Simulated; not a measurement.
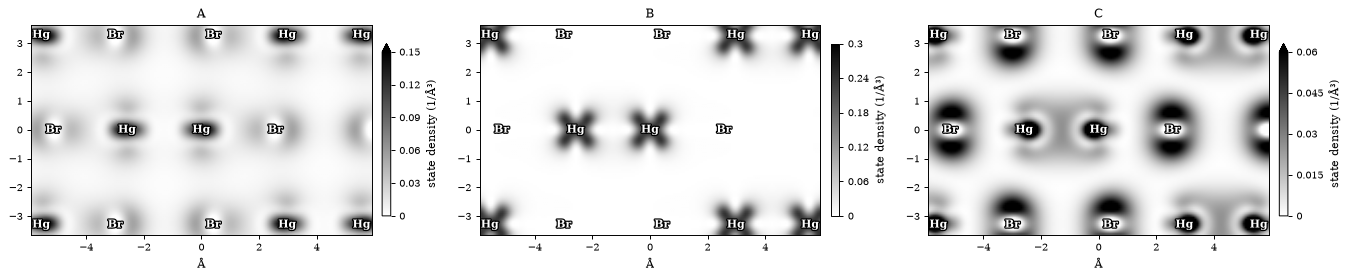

HgBr: densities of the states in three energy windows, on the (11̄0) plane of the conventional cell.

Space group I4/mmm. Spin-orbit coupling, left out here, splits and shifts the levels of such heavy elements, by tenths of an eV up to several eV.

Method: DFT PBEsol, scalar-relativistic, plane waves, PAW.

In a PAW calculation such maps are meaningful between the atoms, not at the nuclei.

### The windows, about the valence-band maximum, are −6.08 to −5.84 eV, −4.3 to −2.9 eV and −0.6 to 0.0 eV. Which panel shows which?

Panel A: −4.3 to −2.9 eV, the lower third of the upper valence band, mainly Br 4p (45 %), Hg 6s (40 %) and Hg 5d (15 %).
Panel B: −6.08 to −5.84 eV, a separate group of bands, mainly Hg 5d (over 95 %).
Panel C: −0.6 to 0.0 eV, the top of the valence band, mainly Br 4p (70 %) and Hg 6s (25 %).
The characters are Löwdin shares on a minimal set of atomic orbitals.

The run took 23 s on 1 thread of Arm Neoverse N1, on a shared host, peak memory 0.43 GiB.
